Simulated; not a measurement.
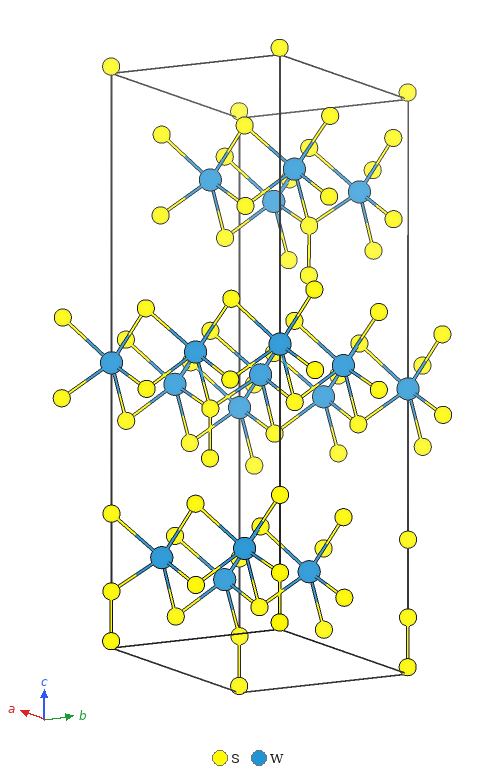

The image is a ball-and-stick drawing of a crystal, viewed from a general direction. The drawn cell (a repeat of the simulation cell) is drawn as a box. Some atoms of the next cells are drawn as well.

The composition is W4S9.

> What surrounds each W atom?

Six S in a trigonal prismatic arrangement. Some metal-metal contacts may not be counted.

> In how many dimensions do the bonds extend?

The contacts within bonding distance build W4S9 layers parallel to (001).

It goes back to a structure listed in the Materials Project, repeated into a supercell with a point defect put in. Later steps of the study changed the cell or its atoms. A calculation with the program used it as input.

The PBE path search behind this (13 atoms in its input) took 11 min of wall time on 4 threads of Arm Neoverse V1, with a peak memory of 1.7 GiB. The host was shared, and the program was a development build.
